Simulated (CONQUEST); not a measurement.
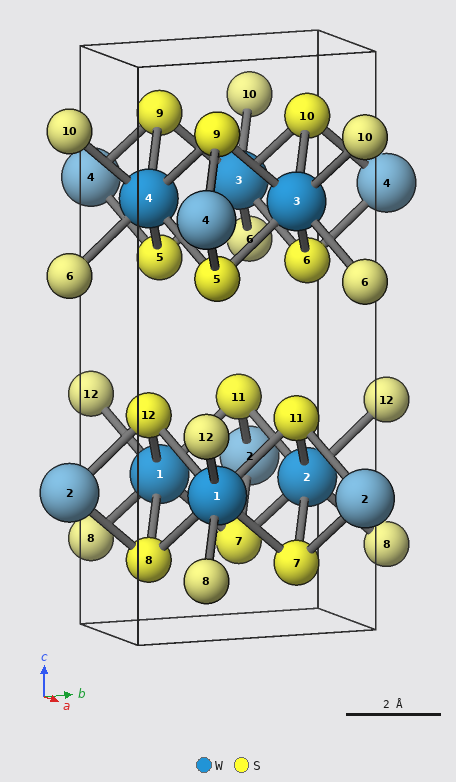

**Figure 1.** The input geometry (ball-and-stick view of the cell of the calculation, seen slightly off an axis; neighbours outside the cell are drawn fainter; atoms are numbered from 1 in the order of the input).

**Run report: WS2, single-point calculation (part 1 of 2)**

WS2 (12 atoms in the cell), computed with Kohn-Sham DFT of a periodic cell, LDA, PseudoDojo NC LDA, spin-polarised (CONQUEST 1.3).

The structure derives from an entry of the Crystallography Open Database.

### The input
```
IO.Title WS2
IO.Coordinates coords.dat
IO.FractionalAtomicCoords F
IO.Iprint 2
IO.Iprint_init 1
General.NumberOfSpecies 5
General.PseudopotentialType hamann
AtomMove.TypeOfRun static
AtomMove.FullStress T
Grid.GridCutoff 100
DM.SolutionMethod diagon
Diag.MPMesh T
Diag.GammaCentred T
Diag.MPMeshX 7
Diag.MPMeshY 4
Diag.MPMeshZ 2
Diag.kT 0.00734986
minE.SCTolerance 1e-6
SC.MaxIters 100
IO.AtomChargeOutput T
SC.KerkerPreCondition T
SC.KerkerFactor 0.3
SC.LinearMixingFactor 0.3
Spin.SpinPolarised T
Spin.FixSpin F
SC.MaxPulay 8
General.NeutralAtomProjector T
IO.DumpChargeDensity T
IO.DumpTotPot T
%block ChemicalSpeciesLabel
1 183.850 W_1
2 183.850 W_2
3 183.850 W_3
4 183.850 W_4
5 32.070 S
%endblock
%block W_1
Atom.SpinNeUp 7.1200
Atom.SpinNeDn 6.8800
%endblock
%block W_2
Atom.SpinNeUp 7.0650
Atom.SpinNeDn 6.9350
%endblock
%block W_3
Atom.SpinNeUp 6.9050
Atom.SpinNeDn 7.0950
%endblock
%block W_4
Atom.SpinNeUp 6.8050
Atom.SpinNeDn 7.1950
%endblock
%block S
Atom.SpinNeUp 3.0000
Atom.SpinNeDn 3.0000
%endblock
```

Launched with:
```bash
Conquest
```

### The program's output
```
Simulation cell dimensions:     6.0093 a0 x    10.4085 a0 x    23.6216 a0

      Atomic coordinates (a0)
         Atom         X         Y         Z  Species
            1    0.0000    3.4695    5.9054        1
            2    3.0047    8.6737    5.9054        2
            3    0.0000    6.9390   17.7162        3
            4    3.0047    1.7347   17.7162        4
            5    0.0000    3.4695   14.7635        5
            6    3.0047    8.6737   14.7635        5
            7    0.0000    6.9390    2.9527        5
            8    3.0047    1.7347    2.9527        5
            9    0.0000    3.4695   20.6689        5
           10    3.0047    8.6737   20.6689        5
           11    0.0000    6.9390    8.8581        5
           12    3.0047    1.7347    8.8581        5

         Monkhorst-Pack mesh:   7 x   4 x   2 gamma-centred
        This calculation includes non-local pseudopotentials,
         with a maximum core radius of      7.87260436

    Job title: WS2
    Job to be run: static calculation

    Ground state search:
      Support functions represented with PAO basis
      1:1 PAO to SF mapping
      Spin-polarised electrons; population difference free
      Solving for the K matrix using diagonalisation
      Using Fermi-Dirac smearing

    Integration grid size:     32 x   48 x  108

    Integration grid spacing:  0.188 a0 x 0.217 a0 x 0.219 a0

    Number of species:  5
    --------------------------------------------------------
    |   #  mass (au)  Charge (e)  SF Rad (a0)  NSF  Label  |
    --------------------------------------------------------
    |   1    183.850      14.000        8.093   13  W_1    |
    |   2    183.850      14.000        8.093   13  W_2    |
    |   3    183.850      14.000        8.093   13  W_3    |
    |   4    183.850      14.000        8.093   13  W_4    |
    |   5     32.070       6.000        6.343    9  S      |
    --------------------------------------------------------
          SCF tolerance:                 0.00000100
          SCF iterations:               100

    LibXC version:  6. 2. 2
    Using the LDA functional Slater exchange
    Using the LDA functional Perdew & Wang

           radial cut-off to be used is taken to be max PAO cut-off radius for this species:    7.872604

           greatest ang. mom. for making density from PAOs:  2

           radial cut-off to be used is taken to be max PAO cut-off radius for this species:    7.872604

           greatest ang. mom. for making density from PAOs:  2

           radial cut-off to be used is taken to be max PAO cut-off radius for this species:    7.872604

           greatest ang. mom. for making density from PAOs:  2

           radial cut-off to be used is taken to be max PAO cut-off radius for this species:    7.872604

           greatest ang. mom. for making density from PAOs:  2

           radial cut-off to be used is taken to be max PAO cut-off radius for this species:    6.083497

           greatest ang. mom. for making density from PAOs:  2
    Minimum blocs/proc is     2592. Maximum blocs/proc is     2592
    set_atom_dens: In set_atomic_density, electrons (spin=1):      51.895000000000
    set_atom_dens: In set_atomic_density, electrons (spin=2):      52.105000000000
 matrix_size & matrix_size_padH =          124         124

    Screened ion int: energy:    -278.781051268132 Ha

    new_SC_potl: Starting.  Tolerance:  0.10000E-05

    PulayMixSC: Starting Pulay mixing, A_up =  0.300 A_dn =  0.300
    PulayMixSC: Spin populations are to be relaxed.
    PulayMixSC: with Kerker preconditioning, q0 =  0.300
          Harris-Foulkes Energy            :      -392.327022818904595 Ha
          GroundState Energy (E-(1/2)TS)   :      -392.327647111737576 Ha
          Free Energy (E-TS)               :      -392.328271404570614 Ha
          DFT Total Energy                 :      -392.202294882731906 Ha
          Total number of electrons        :       104.000000000000853
          Number of electrons spin up      :        51.895000000002277
          Number of electrons spin down    :        52.104999999998583
          Spin polarisation (NeUP - NeDN)  :        -0.209999999996306
    PulayMixSC: Pulay iteration     1 residual:              0.16539E-02
          Harris-Foulkes Energy            :      -392.308016625237087 Ha
          GroundState Energy (E-(1/2)TS)   :      -392.308665896865421 Ha
          Free Energy (E-TS)               :      -392.309315168493697 Ha
          DFT Total Energy                 :      -392.243692647625153 Ha
          Total number of electrons        :       104.000029785609144
          Number of electrons spin up      :        51.957679402394959
          Number of electrons spin down    :        52.042350383214185
          Spin polarisation (NeUP - NeDN)  :        -0.084670980819226
    PulayMixSC: Pulay iteration     2 residual:              0.12830E-02
          Harris-Foulkes Energy            :      -392.285112090949497 Ha
          GroundState Energy (E-(1/2)TS)   :      -392.285882781747318 Ha
          Free Energy (E-TS)               :      -392.286653472545140 Ha
          DFT Total Energy                 :      -392.277937121556022 Ha
          Total number of electrons        :       104.000111615438200
          Number of electrons spin up      :        52.056447019790255
          Number of electrons spin down    :        51.943664595647945
          Spin polarisation (NeUP - NeDN)  :         0.112782424142310
    PulayMixSC: Pulay iteration     3 residual:              0.46708E-03
          Harris-Foulkes Energy            :      -392.283608357532273 Ha
          GroundState Energy (E-(1/2)TS)   :      -392.284358845613042 Ha
          Free Energy (E-TS)               :      -392.285109333693867 Ha
          DFT Total Energy                 :      -392.283026714725395 Ha
          Total number of electrons        :       104.000089505746431
          Number of electrons spin up      :        51.886370180926448
          Number of electrons spin down    :        52.113719324819982
          Spin polarisation (NeUP - NeDN)  :        -0.227349143893534
    PulayMixSC: Pulay iteration     4 residual:              0.30941E-03
          Harris-Foulkes Energy            :      -392.283236933071976 Ha
          GroundState Energy (E-(1/2)TS)   :      -392.284011891289424 Ha
          Free Energy (E-TS)               :      -392.284786849506872 Ha
          DFT Total Energy                 :      -392.282133262957927 Ha
          Total number of electrons        :       104.000103911053600
          Number of electrons spin up      :        51.996560021237393
          Number of electrons spin down    :        52.003543889816207
          Spin polarisation (NeUP - NeDN)  :        -0.006983868578814
    PulayMixSC: Pulay iteration     5 residual:              0.26735E-03
          Harris-Foulkes Energy            :      -392.283068439262308 Ha
          GroundState Energy (E-(1/2)TS)   :      -392.283822373785711 Ha
          Free Energy (E-TS)               :      -392.284576308309113 Ha
          DFT Total Energy                 :      -392.283490871898664 Ha
          Total number of electrons        :       104.000093069192985
          Number of electrons spin up      :        52.058759925572559
          Number of electrons spin down    :        51.941333143620433
          Spin polarisation (NeUP - NeDN)  :         0.117426781952126
    PulayMixSC: Pulay iteration     6 residual:              0.23421E-03
          Harris-Foulkes Energy            :      -392.282986531043093 Ha
          GroundState Energy (E-(1/2)TS)   :      -392.283747419932183 Ha
          Free Energy (E-TS)               :      -392.284508308821216 Ha
          DFT Total Energy                 :      -392.283535446925328 Ha
          Total number of electrons        :       104.000100550118134
          Number of electrons spin up      :        51.988983278590865
          Number of electrons spin down    :        52.011117271527276
          Spin polarisation (NeUP - NeDN)  :        -0.022133992936411
    PulayMixSC: Pulay iteration     7 residual:              0.20914E-03
          Harris-Foulkes Energy            :      -392.283051967884035 Ha
          GroundState Energy (E-(1/2)TS)   :      -392.283802068818829 Ha
          Free Energy (E-TS)               :      -392.284552169753624 Ha
          DFT Total Energy                 :      -392.283675259698839 Ha
          Total number of electrons        :       104.000101552086363
          Number of electrons spin up      :        52.000635659434124
          Number of electrons spin down    :        51.999465892652239
          Spin polarisation (NeUP - NeDN)  :         0.001169766781885
    PulayMixSC: Pulay iteration     8 residual:              0.18282E-03
          Harris-Foulkes Energy            :      -392.283311722675251 Ha
          GroundState Energy (E-(1/2)TS)   :      -392.284051527954659 Ha
          Free Energy (E-TS)               :      -392.284791333234068 Ha
          DFT Total Energy                 :      -392.283334587084823 Ha
          Total number of electrons        :       104.000093641420804
          Number of electrons spin up      :        52.002801454580812
          Number of electrons spin down    :        51.997292186839992
          Spin polarisation (NeUP - NeDN)  :         0.005509267740820
    PulayMixSC: Pulay iteration     9 residual:              0.19189E-03
          Harris-Foulkes Energy            :      -392.283309163468175 Ha
          GroundState Energy (E-(1/2)TS)   :      -392.284053586196933 Ha
          Free Energy (E-TS)               :      -392.284798008925748 Ha
          DFT Total Energy                 :      -392.283623769952555 Ha
          Total number of electrons        :       104.000097335174146
          Number of electrons spin up      :        51.999637639934072
          Number of electrons spin down    :        52.000459695240075
          Spin polarisation (NeUP - NeDN)  :        -0.000822055306003
    PulayMixSC: Pulay iteration    10 residual:              0.15257E-03
          Harris-Foulkes Energy            :      -392.283448130911268 Ha
          GroundState Energy (E-(1/2)TS)   :      -392.284195171516330 Ha
          Free Energy (E-TS)               :      -392.284942212121450 Ha
          DFT Total Energy                 :      -392.283655516481815 Ha
          Total number of electrons        :       104.000098763571827
          Number of electrons spin up      :        51.999961400160089
          Number of electrons spin down    :        52.000137363411731
          Spin polarisation (NeUP - NeDN)  :        -0.000175963251642
    PulayMixSC: Pulay iteration    11 residual:              0.12085E-03
          Harris-Foulkes Energy            :      -392.283462167721837 Ha
          GroundState Energy (E-(1/2)TS)   :      -392.284209328903728 Ha
          Free Energy (E-TS)               :      -392.284956490085563 Ha
          DFT Total Energy                 :      -392.283668161405672 Ha
          Total number of electrons        :       104.000098779652689
          Number of electrons spin up      :        52.000391003881823
          Number of electrons spin down    :        51.999707775770872
          Spin polarisation (NeUP - NeDN)  :         0.000683228110951
    PulayMixSC: Pulay iteration    12 residual:              0.11548E-03
          Harris-Foulkes Energy            :      -392.283559090964332 Ha
          GroundState Energy (E-(1/2)TS)   :      -392.284309974266932 Ha
          Free Energy (E-TS)               :      -392.285060857569533 Ha
          DFT Total Energy                 :      -392.283697166548563 Ha
          Total number of electrons        :       104.000098573972934
          Number of electrons spin up      :        52.001285906469981
          Number of electrons spin down    :        51.998812667502953
          Spin polarisation (NeUP - NeDN)  :         0.002473238967028
    PulayMixSC: Pulay iteration    13 residual:              0.81523E-04
          Harris-Foulkes Energy            :      -392.283599597646742 Ha
          GroundState Energy (E-(1/2)TS)   :      -392.284350330257837 Ha
          Free Energy (E-TS)               :      -392.285101062868932 Ha
          DFT Total Energy                 :      -392.283699701920852 Ha
          Total number of electrons        :       104.000098879736129
          Number of electrons spin up      :        52.006957388614865
          Number of electrons spin down    :        51.993141491121264
          Spin polarisation (NeUP - NeDN)  :         0.013815897493600
    PulayMixSC: Pulay iteration    14 residual:              0.70917E-04
          Harris-Foulkes Energy            :      -392.283644432793892 Ha
          GroundState Energy (E-(1/2)TS)   :      -392.284396252539466 Ha
          Free Energy (E-TS)               :      -392.285148072284983 Ha
          DFT Total Energy                 :      -392.283697963314467 Ha
          Total number of electrons        :       104.000098736288464
          Number of electrons spin up      :        52.011243813052168
          Number of electrons spin down    :        51.988854923236303
          Spin polarisation (NeUP - NeDN)  :         0.022388889815865
    PulayMixSC: Pulay iteration    15 residual:              0.59885E-04
          Harris-Foulkes Energy            :      -392.283669538799131 Ha
          GroundState Energy (E-(1/2)TS)   :      -392.284421807881927 Ha
          Free Energy (E-TS)               :      -392.285174076964779 Ha
          DFT Total Energy                 :      -392.283693875171934 Ha
          Total number of electrons        :       104.000099184321357
          Number of electrons spin up      :        52.005218046394937
          Number of electrons spin down    :        51.994881137926413
          Spin polarisation (NeUP - NeDN)  :         0.010336908468524
    PulayMixSC: Pulay iteration    16 residual:              0.50747E-04
          Harris-Foulkes Energy            :      -392.283687244636042 Ha
          GroundState Energy (E-(1/2)TS)   :      -392.284437302694187 Ha
          Free Energy (E-TS)               :      -392.285187360752332 Ha
          DFT Total Energy                 :      -392.283699057639240 Ha
          Total number of electrons        :       104.000098695305709
          Number of electrons spin up      :        51.990492938793082
          Number of electrons spin down    :        52.009605756512627
          Spin polarisation (NeUP - NeDN)  :        -0.019112817719545
    PulayMixSC: Pulay iteration    17 residual:              0.34754E-04
          Harris-Foulkes Energy            :      -392.283693442681340 Ha
          GroundState Energy (E-(1/2)TS)   :      -392.284443556826318 Ha
          Free Energy (E-TS)               :      -392.285193670971353 Ha
          DFT Total Energy                 :      -392.283698365132409 Ha
          Total number of electrons        :       104.000098131298699
          Number of electrons spin up      :        51.999460153635056
          Number of electrons spin down    :        52.000637977663636
          Spin polarisation (NeUP - NeDN)  :        -0.001177824028581
    PulayMixSC: Pulay iteration    18 residual:              0.31523E-04
          Harris-Foulkes Energy            :      -392.283703938442216 Ha
          GroundState Energy (E-(1/2)TS)   :      -392.284454541974526 Ha
          Free Energy (E-TS)               :      -392.285205145506836 Ha
          DFT Total Energy                 :      -392.283700918105524 Ha
          Total number of electrons        :       104.000101803230450
```
